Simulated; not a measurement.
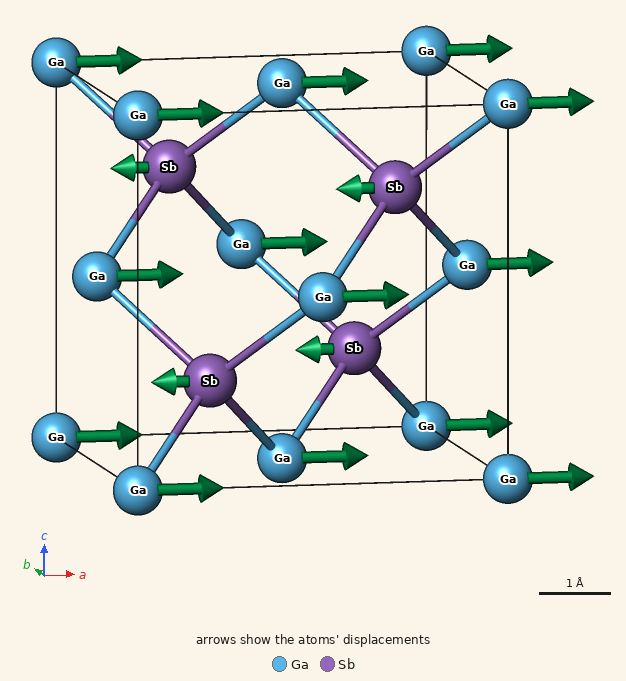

The lowest optical mode of a crystal of GaSb relaxed at 50 GPa, space group F-43m (No. 216), at the zone centre. The green arrows give the relative displacements of the atoms. A ball-and-stick model of the conventional cell (4 times the calculation's cell), seen slightly off an axis. Lengths and directions refer to the drawn axes.

Computed with an electronic-structure code, DFT PBEsol, scalar-relativistic, plane waves, PAW. Set-up: plane-wave cutoff 420 eV; k-point mesh 14 × 14 × 14; occupations fermi dirac; smearing width 0.15 eV; target pressure 50 GPa; no spin polarisation.

The frequencies depend somewhat on the k-mesh and the smearing.

> Is this crystal at a minimum with respect to the drawn distortion?

Yes: this softest mode has a real frequency, and so have all others here. That speaks for this wave vector alone: the rest of the zone isn't judged here. This is the T₂ mode (triply degenerate; one member of the set is drawn) at 42.8 meV, the only optical level, infrared- and Raman-active by symmetry. The Ga sublattice moves against the Sb sublattice, along a; the kinetic energy is shared as Ga 64 %, Sb 36 %. In this calculation the crystal has no gap, so free carriers would screen its infrared response.

Run time: the PBEsol phonon run behind this took 51 s of wall time on one thread of Intel Xeon Platinum 8375C (Ice Lake), with a peak memory of 0.86 GiB. Command: `dft run input.yaml --threads 1 --pin off --max-ram 3072MiB --backend cpu --events-out ev --progress --plain --runs-dir out`. The host was shared, and the program was a development build.
